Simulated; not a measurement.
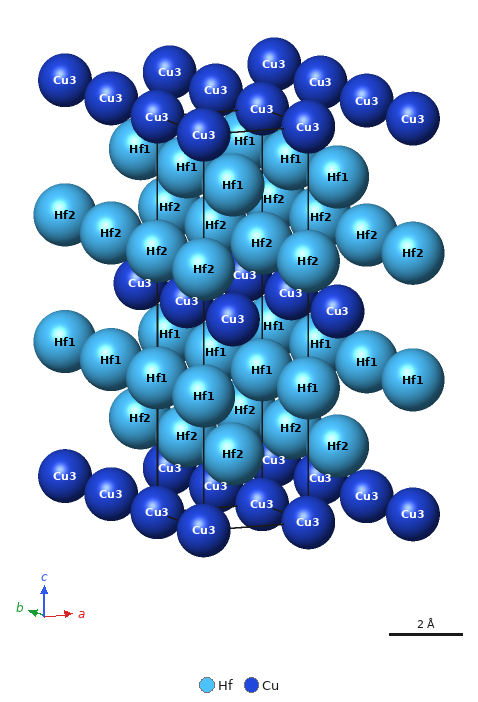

**Figure 1.** The structure (spheres-only view of the cell 2 times as large as that of the calculation, set on its symmetry axes, repeated 2 × 3 × 1, seen slightly off an axis; atoms are numbered from 1 in the order of the input). An atom can appear more than once, as a periodic image.

# Hf2Cu: a changed input and its effect

System: Hf2Cu (3 atoms in the cell).
Method of run 1: DFT r2SCAN, scalar-relativistic, plane waves, PAW, no spin polarisation.

The structure derives from an entry of the Crystallography Open Database. Text and figures count atoms from 1; the logs count them from 0 in places.

### Input file, run 1
```yaml
crystal:
  lattice:
    - [-1.58475, 1.58475, 5.56665]
    - [1.58475, -1.58475, 5.56665]
    - [1.58475, 1.58475, -5.56665]
  atoms:
    - { symbol: Hf, position: [0.34, 0.34, 0.0] }
    - { symbol: Hf, position: [0.66, 0.66, 0.0] }
    - { symbol: Cu, position: [0.0, 0.0, 0.0] }
basis:
  ecutwfc: 500
kpoints:
  mp_grid: { grid: [18, 18, 18] }
hamiltonian:
  xc: r2scan
scf:
  occupations: { method: gaussian, width: 0.1 }
output:
  forces: true
  stress: true
  eigenvalues: true
  populations: true
```

Command:
```bash
dft run input.yaml --threads 1 --pin off --max-ram 2560MiB --backend cpu --events-out ev --progress --plain --runs-dir out
```

Hardware: 1 thread of Arm Neoverse V1, 24 GiB of memory available, shared host.

### Output, shortened to warnings, some set-up lines, iterations and results (run 1)
```
Basis set: ecut = 500 eV, 1405 PW (Γ), FFT grids on a1+a3, a2+a3, a3, exchange–correlation on 96×96×180 points (64 copies of the dense FFT grid, shifted against one another)
Symmetry: 16 space group operations
k-points: 480 of 5832
Initial density: superposition of atomic densities (neutral atoms: chi_scale 0, normalization atom), corrected by the library's trained network
[...]
SCF iter   1: F=—  HF=-38097.787521 eV  |F-HF|=—  |Δ(HF+E_count)|=         —  Δρ=2.03e-2  dr2=1.39e-1  dr2_τ=4.04e-2  ethr=1.77e-3  ⟨swp⟩=4.6  Hψ=62270  notcnv=0  defer=3
SCF iter   2: F=—  HF=-38097.804616 eV  |F-HF|=—  |Δ(HF+E_count)|=   1.71e-2  Δρ=1.24e-2  dr2=6.02e-2  dr2_τ=2.64e-3  ethr=1.95e-4  ⟨swp⟩=2.0  Hψ=43910  notcnv=0  defer=1211
SCF iter   3: F=—  HF=-38097.792393 eV  |F-HF|=—  |Δ(HF+E_count)|=   1.22e-2  Δρ=7.22e-3  dr2=2.21e-2  dr2_τ=4.53e-4  ethr=8.49e-5  ⟨swp⟩=2.0  Hψ=38723  notcnv=0  defer=1211
SCF iter   4: F=—  HF=-38097.790947 eV  |F-HF|=—  |Δ(HF+E_count)|=   1.45e-3  Δρ=2.77e-3  dr2=5.06e-3  dr2_τ=2.03e-4  ethr=3.11e-5  ⟨swp⟩=1.8  Hψ=24383  notcnv=0  defer=1211
SCF iter   5: F=—  HF=-38097.791091 eV  |F-HF|=—  |Δ(HF+E_count)|=   1.44e-4  Δρ=1.61e-3  dr2=1.64e-3  dr2_τ=2.26e-5  ethr=7.12e-6  ⟨swp⟩=2.0  Hψ=24393  notcnv=0  defer=1211
SCF iter   6: F=—  HF=-38097.791124 eV  |F-HF|=—  |Δ(HF+E_count)|=   3.29e-5  Δρ=4.96e-4  dr2=1.86e-4  dr2_τ=3.92e-6  ethr=2.31e-6  ⟨swp⟩=2.0  Hψ=25186  notcnv=0  defer=1211
SCF iter   7: F=—  HF=-38097.791109 eV  |F-HF|=—  |Δ(HF+E_count)|=   1.45e-5  Δρ=2.04e-4  dr2=1.58e-5  dr2_τ=1.71e-7  ethr=2.62e-7  ⟨swp⟩=2.0  Hψ=31916  notcnv=0  defer=1211
SCF iter   8: F=—  HF=-38097.791112 eV  |F-HF|=—  |Δ(HF+E_count)|=   2.23e-6  Δρ=3.20e-5  dr2=6.46e-7  dr2_τ=8.31e-8  ethr=2.22e-8  ⟨swp⟩=2.0  Hψ=29297  notcnv=0  defer=1211
SCF iter   9: F=—  HF=-38097.791112 eV  |F-HF|=—  |Δ(HF+E_count)|=   2.37e-7  Δρ=9.42e-6  dr2=5.83e-8  dr2_τ=2.68e-9  ethr=1.41e-10  ⟨swp⟩=8.1  Hψ=100217  notcnv=0
SCF iter  10: F=-38097.791112 eV  HF=-38097.791112 eV  |F-HF|=2.99e-9  |Δ(HF+E_count)|=   6.66e-9  Δρ=3.68e-6  dr2=8.73e-9  dr2_τ=3.66e-10  ethr=8.21e-11  ⟨swp⟩=4.4  Hψ=72829 …
SCF 1 converged in 10 iterations: F = -38097.791112 eV  dr2 = 8.73e-9
SCF converged after 10 iterations
Free energy (F): -38097.791112 eV
Harris-Foulkes:  -38097.791112 eV  (|F-HF|=2.99e-9)
Internal energy: -38097.784177 eV  (E = F + TS)
E sigma→0 (E₀):  -38097.787644 eV
Entropy (-TS):   -0.006935 eV (-2.312 meV/atom)
Fermi energy:    19.324583 eV
--- Per-component energies (eV) ---
  E_band       = -322.300365
  E_kinetic    = 1148.814847
  E_local      = -14136.172690  (includes V_loc(G=0)·N_el)
  E_nonlocal   = -2106.633735
  E_hartree    = 6544.995747
  E_xc         = -651.202231
  E_vxc        = -712.717697  (∫ρ·V_xc dr)
  E_paw        = -15579.159878  (= ΣΔE_a)
  E_vpaw       = 2356.123068  (= ΣTr[D̂ρ^β])
  E_aug_tail   = 0.000130  (compensation charges beyond the density's cutoff)
  E_vtau       = 38.294734  (kinetic-family band-sum trace: ∫τ·v_τ [+ j·A + Jᵃ·Aᵃ] dr)
  E_ewald      = -13318.768303
  E_core_change = 0.341936  (= ΣΔE_core)
  E_smearing   = -0.006935  (= −TS)
  E_closure    = -0.000000  (closes the sum)
  Σ components = -38097.791112   (vs F -38097.791112, Δ=0.00e0)
--- Forces (eV/Å), atoms counted from 1 ---
  atom   1  Hf    -0.00000000     0.00000000     0.78410528
  atom   2  Hf     0.00000000    -0.00000000    -0.78410528
  atom   3  Cu     0.00000000     0.00000000     0.00000000
  max |Σ_I F_I| component: 1.11e-16 eV/Å
--- Stress (GPa, compression-positive) ---
       -0.328452       0.000000      -0.000000
        0.000000      -0.328452      -0.000000
       -0.000000       0.000000       0.498249
  P = ⅓ Tr σ = -0.0529 GPa (-0.529 kbar)
--- Löwdin populations: 3 sites ---
  site symbol       q [e]
     0     Hf     26.0057
     1     Hf     26.0057
     2     Cu     18.6172
  spilling = 0.005229 (of n_electrons = 71.000000)
```

The input of run 2 differs as follows (lines with − go, lines with + come):
```diff
-  mp_grid: { grid: [18, 18, 18] }
+  mp_grid: { grid: [8, 8, 8] }
-  populations: true
```

Predict how the results change.

The free energy of run 2 is 0.9 meV per atom lower, which measures how much it depends on this numerical setting. The number of SCF iterations is the same. The irreducible k-points go from 480 to 59. On the same kind of shared host run 2 took about 0.12 times as long.

### Output, shortened to warnings, some set-up lines, iterations and results (run 2)
```
Basis set: ecut = 500 eV, 1405 PW (Γ), FFT grids on a1+a3, a2+a3, a3, exchange–correlation on 96×96×180 points (64 copies of the dense FFT grid, shifted against one another)
Symmetry: 16 space group operations
k-points: 59 of 512
Initial density: superposition of atomic densities (neutral atoms: chi_scale 0, normalization atom), corrected by the library's trained network
[...]
SCF iter   1: F=—  HF=-38097.789379 eV  |F-HF|=—  |Δ(HF+E_count)|=         —  Δρ=2.00e-2  dr2=1.35e-1  dr2_τ=4.06e-2  ethr=1.77e-3  ⟨swp⟩=4.6  Hψ=7682  notcnv=0  defer=1
SCF iter   2: F=—  HF=-38097.806511 eV  |F-HF|=—  |Δ(HF+E_count)|=   1.71e-2  Δρ=1.20e-2  dr2=5.61e-2  dr2_τ=2.63e-3  ethr=1.90e-4  ⟨swp⟩=2.0  Hψ=5394  notcnv=0  defer=152
SCF iter   3: F=—  HF=-38097.795056 eV  |F-HF|=—  |Δ(HF+E_count)|=   1.15e-2  Δρ=7.16e-3  dr2=2.17e-2  dr2_τ=4.45e-4  ethr=7.90e-5  ⟨swp⟩=2.0  Hψ=4742  notcnv=0  defer=152
SCF iter   4: F=—  HF=-38097.793678 eV  |F-HF|=—  |Δ(HF+E_count)|=   1.38e-3  Δρ=2.76e-3  dr2=5.02e-3  dr2_τ=2.04e-4  ethr=3.06e-5  ⟨swp⟩=1.8  Hψ=2994  notcnv=0  defer=151
SCF iter   5: F=—  HF=-38097.793839 eV  |F-HF|=—  |Δ(HF+E_count)|=   1.61e-4  Δρ=1.59e-3  dr2=1.61e-3  dr2_τ=2.24e-5  ethr=7.07e-6  ⟨swp⟩=2.0  Hψ=3011  notcnv=0  defer=151
SCF iter   6: F=—  HF=-38097.793865 eV  |F-HF|=—  |Δ(HF+E_count)|=   2.52e-5  Δρ=5.00e-4  dr2=1.91e-4  dr2_τ=4.05e-6  ethr=2.27e-6  ⟨swp⟩=2.0  Hψ=3093  notcnv=0  defer=151
SCF iter   7: F=—  HF=-38097.793847 eV  |F-HF|=—  |Δ(HF+E_count)|=   1.74e-5  Δρ=2.05e-4  dr2=1.60e-5  dr2_τ=1.80e-7  ethr=2.68e-7  ⟨swp⟩=2.0  Hψ=3905  notcnv=0  defer=151
SCF iter   8: F=—  HF=-38097.793854 eV  |F-HF|=—  |Δ(HF+E_count)|=   6.72e-6  Δρ=3.47e-5  dr2=7.56e-7  dr2_τ=8.85e-8  ethr=2.25e-8  ⟨swp⟩=2.0  Hψ=4086  notcnv=0  defer=151
SCF iter   9: F=—  HF=-38097.793854 eV  |F-HF|=—  |Δ(HF+E_count)|=   2.65e-7  Δρ=1.06e-5  dr2=7.90e-8  dr2_τ=3.00e-9  ethr=1.41e-10  ⟨swp⟩=8.1  Hψ=12401  notcnv=0
SCF iter  10: F=-38097.793854 eV  HF=-38097.793854 eV  |F-HF|=6.69e-9  |Δ(HF+E_count)|=   8.64e-9  Δρ=4.39e-6  dr2=1.34e-8  dr2_τ=4.17e-10  ethr=1.11e-10  ⟨swp⟩=4.4  Hψ=9072  …
SCF 1 converged in 10 iterations: F = -38097.793854 eV  dr2 = 1.34e-8
SCF converged after 10 iterations
Free energy (F): -38097.793854 eV
Harris-Foulkes:  -38097.793854 eV  (|F-HF|=6.69e-9)
Internal energy: -38097.789303 eV  (E = F + TS)
E sigma→0 (E₀):  -38097.791579 eV
Entropy (-TS):   -0.004551 eV (-1.517 meV/atom)
Fermi energy:    19.323670 eV
--- Per-component energies (eV) ---
  E_band       = -322.359855
  E_kinetic    = 1148.793916
  E_local      = -14136.054868  (includes V_loc(G=0)·N_el)
  E_nonlocal   = -2106.681074
  E_hartree    = 6544.895553
  E_xc         = -651.199055
  E_vxc        = -712.709289  (∫ρ·V_xc dr)
  E_paw        = -15579.117537  (= ΣΔE_a)
  E_vpaw       = 2356.208469  (= ΣTr[D̂ρ^β])
  E_aug_tail   = 0.000130  (compensation charges beyond the density's cutoff)
  E_vtau       = 38.291596  (kinetic-family band-sum trace: ∫τ·v_τ [+ j·A + Jᵃ·Aᵃ] dr)
  E_ewald      = -13318.768303
  E_core_change = 0.341936  (= ΣΔE_core)
  E_smearing   = -0.004551  (= −TS)
  E_closure    = -0.000000  (closes the sum)
  Σ components = -38097.793854   (vs F -38097.793854, Δ=0.00e0)
--- Forces (eV/Å), atoms counted from 1 ---
  atom   1  Hf    -0.00000000     0.00000000     0.77621356
  atom   2  Hf     0.00000000    -0.00000000    -0.77621356
  atom   3  Cu     0.00000000     0.00000000     0.00000000
  max |Σ_I F_I| component: 1.11e-16 eV/Å
--- Stress (GPa, compression-positive) ---
       -0.379232       0.000000      -0.000000
        0.000000      -0.379232       0.000000
       -0.000000      -0.000000       0.539115
  P = ⅓ Tr σ = -0.0731 GPa (-0.731 kbar)
```

### The two runs side by side

```csv
quantity,run 1,run 2
outcome,converged,converged
free energy per atom (eV),−12699.2637,−12699.2646
"energy per atom, smearing taken to zero (eV)",−12699.2625,−12699.2639
gap on the mesh (eV),0.00,0.00
pressure (GPa),−0.05,−0.07
largest force (eV/Å),0.784,0.776
SCF iterations,10,10
irreducible k-points,480,59
plane waves at Γ,1405,1405
wall time (shared host),3.4 min,24 s
```

For both runs: Spin–orbit coupling is left out, which matters for Hf.
